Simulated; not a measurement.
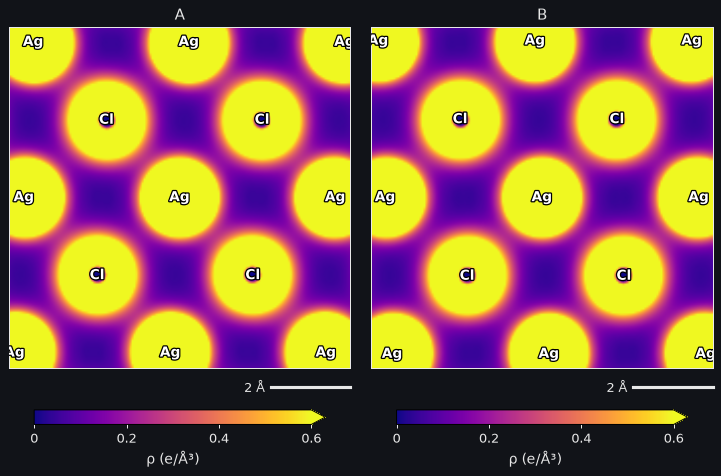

AgCl. The valence pseudo-density of two cells that differ in size and shape, on the (101) plane of each (indices in the axes of the calculation cell), at one length scale and on one colour scale; one has 20.7 and the other 22.3 Å³ an atom.

Space group I4/mmm.

The calculation used DFT r2SCAN, scalar-relativistic, plane waves, PAW.

The density is the valence pseudo-density of a PAW calculation; it isn't the true density close to the nuclei.

### Which is the denser cell? Describe the effect of the change.

Panel A is the smaller cell, by 7 % in volume. From the larger cell to the smaller, the shortest Ag–Cl contact goes from 2.73 to 2.69 Å, and the density at its midpoint from 0.24 to 0.26 e/Å³; the pressure goes from −1.8 to 2.1 GPa; the Kohn–Sham gap goes from 1.4 eV to 1.3 eV.

Timing: of two timed runs behind this (r2SCAN single point; inputs of 2 atoms), the shorter took 7.9 s of wall time and the longer 9.1 s, on one thread of Arm Neoverse V1. The hosts were shared with other jobs. The program was a development build.
